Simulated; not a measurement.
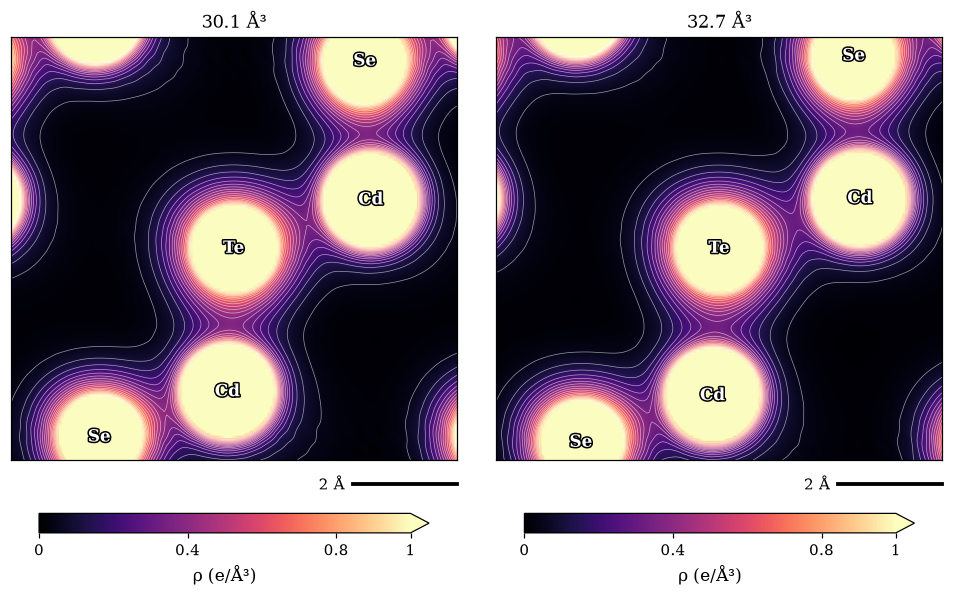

Cd₂TeSe. The valence charge density (pseudo) of cells scaled evenly to different volumes (given per atom above each panel), on the (101̄) plane of each (indices in the axes of the cell below), at one length scale and on one colour scale.

A structure from a database of computed crystals, not necessarily the ambient phase.

These are results of an electronic-structure code, Kohn-Sham DFT of a periodic cell, PBE, built-in PAW, not measurements.

The largest cell:

```
Te Cd Se
1.0
     4.52424    0.00000    0.00000
    -2.26212    1.30604    7.38043
     2.26212   -3.91811    0.00000
Te Cd Se
1 2 1
Cartesian
  2.2621 -1.3060 0.9440
  2.2621 -1.3060 3.8005
  4.5242 -2.6121 7.2689
  4.5242 -2.6121 4.5925
```

| volume (Å³/atom) | Cd–Se contact in the plane (Å) | ρ at its midpoint (e/Å³) | pressure (GPa) | 
| --- | --- | --- | --- |
| 30.14 | 2.605 | 0.405 | 4.3 | 
| 31.42 | 2.641 | ? | ? | 
| 32.71 | 2.676 | 0.361 | 0.3 | 

> Estimate the missing row, and compare with the calculation.

Over the known rows ln ρ falls by 1.62 per Å of Cd–Se distance (the line through the two), which gives 0.382 e/Å³ at 2.641 Å; the calculation gives 0.381 e/Å³. For the pressure, a straight line in volume between the neighbouring rows gives 2.3 GPa; the calculation gives 2.0, lower because pressure rises ever faster on compression.

Time and hardware: 3 timed runs behind this (PBE single point; inputs of 4 atoms) took 17 to 18 s of wall time each, on 2 threads of Arm Neoverse V1. Launch command: `dft run input.yaml --threads 2 --pin off --max-ram 5120MiB --backend cpu --events-out ev --progress --plain --runs-dir out`. The hosts were shared, and the program was a development build.
